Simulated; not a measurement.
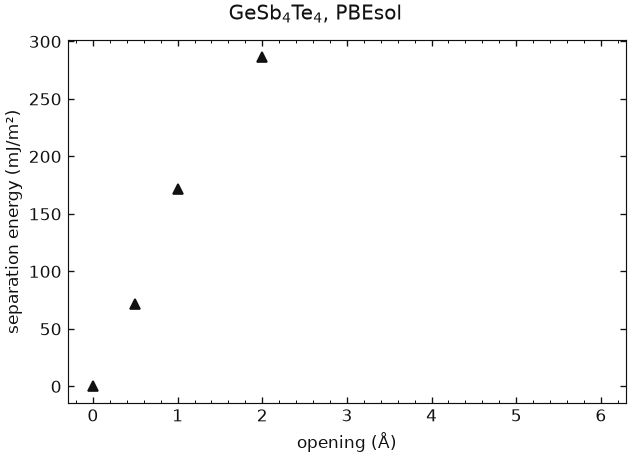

Plotted: separation energy against opening for GeSb₄Te₄, space group P-3m1 (No. 164).

Structure:
```
CELL_PARAMETERS angstrom
-4.26661 0.00000 0.00000
-2.13330 -3.69499 0.00000
0.00000 0.00000 17.00671
ATOMIC_POSITIONS crystal
Ge 0.00000 0.00000 0.38370
Sb 0.33333 0.33333 0.92956
Sb 0.66667 0.66667 0.83784
Sb 0.66667 0.66667 0.17106
Sb 0.33333 0.33333 0.59634
Te 0.33333 0.33333 0.28692
Te 0.66667 0.66667 0.48048
Te 0.00000 0.00000 0.07044
Te 0.00000 0.00000 0.69696
```

Computed with an electronic-structure code: rigid opening of a crystal across a plane by lengthening cell vector c along the normal, one cut a cell, unrelaxed, by plane-wave density functional theory with PAW datasets, free energies less that of the undisturbed cell; scalar-relativistic. Level: PBEsol, no spin polarisation.

wave cutoff 420 eV; k mesh 11×11×3; occupations Gaussian; smearing width 0.15 eV; k shift (0, 0, 0) (mesh steps); start relaxed; height of the cut 0 (fraction of cell vector c).

The points at opening 3.0 Å and 6.0 Å are left out of the plot. What values does the calculation give there?

```
opening (Å)  separation energy (mJ/m²)
        3.0                      317.1
        6.0                      324.6
```

Note: odd k mesh can miss points on the zone edge.

Cost: 6 of the runs behind this (PBEsol single point; inputs of 9 atoms) took 42 to 69 s of wall time each (median 49 s), on 2 threads of Intel Xeon Platinum 8488C (Sapphire Rapids). Launch command: `dft run input.yaml --threads 2 --pin off --max-ram 5120MiB --backend cpu --events-out ev --progress --plain --runs-dir out`. The hosts were shared with other jobs. The program was a development build.
